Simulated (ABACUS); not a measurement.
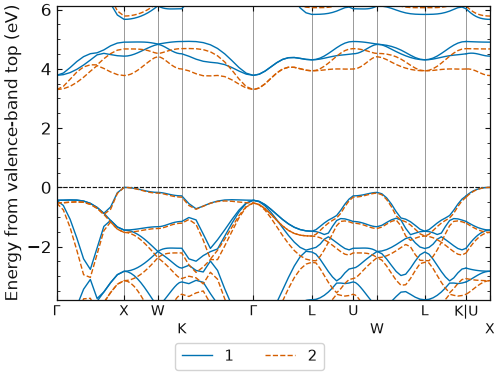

Band structures of fluorite-type ZrO$_{2}$, space group Fm-3m, 3 atoms in the primitive cell (cubic a = 5.090 Å), by two methods on the same cell. Each is counted from its own valence-band top.

Question: Which curve is which? The methods: HLE16 (ABACUS), PBE (ABACUS LCAO).

Answer: 1 is HLE16 (ABACUS); 2 is PBE (ABACUS LCAO). HLE16 (ABACUS) gives a gap of 3.78 eV along the path and PBE (ABACUS LCAO) gives a gap of 3.30 eV along the path.

Settings. HLE16 (ABACUS): PseudoDojo NC SR 0.4.1 PBE standard, no spin polarisation, no spin-orbit coupling, 1143 eV cutoff, Fermi-Dirac smearing of 0.05 eV (ABACUS 3.10.1). PBE (ABACUS LCAO): SG15 ONCV 1.2 PBE, DZP LCAO (the cutoffs set its grid) basis, no spin polarisation, no spin-orbit coupling, Fermi-Dirac smearing of 0.05 eV (ABACUS 3.10.1).

The two runs differ in basis as well. The density is read from an earlier self-consistent run, whose mesh may be coarse. The usual form of ZrO2 is monoclinic (baddeleyite). HLE16 (ABACUS): the potentials were made for a functional far from this one. HLE16 (ABACUS): the potentials were made for another functional. PBE (ABACUS LCAO): the atomic orbitals were generated for these runs and aren't a published set. PBE (ABACUS LCAO): the basis of atomic orbitals isn't converged, which shifts gaps and empty levels. LDA, GGA and most meta-GGA functionals understate gaps.

Run times: of two timed runs behind this (inputs of 3 atoms), the shorter took 0.72 s of wall time and the longer 6.3 s, on 4 MPI ranks of AMD EPYC 9R45 (Zen 5) or Intel Xeon 6975P-C (Granite Rapids). Launch command: `OMP_NUM_THREADS=1 mpirun -np 4 abacus > log`. The hosts were shared with other jobs, which can slow a run.
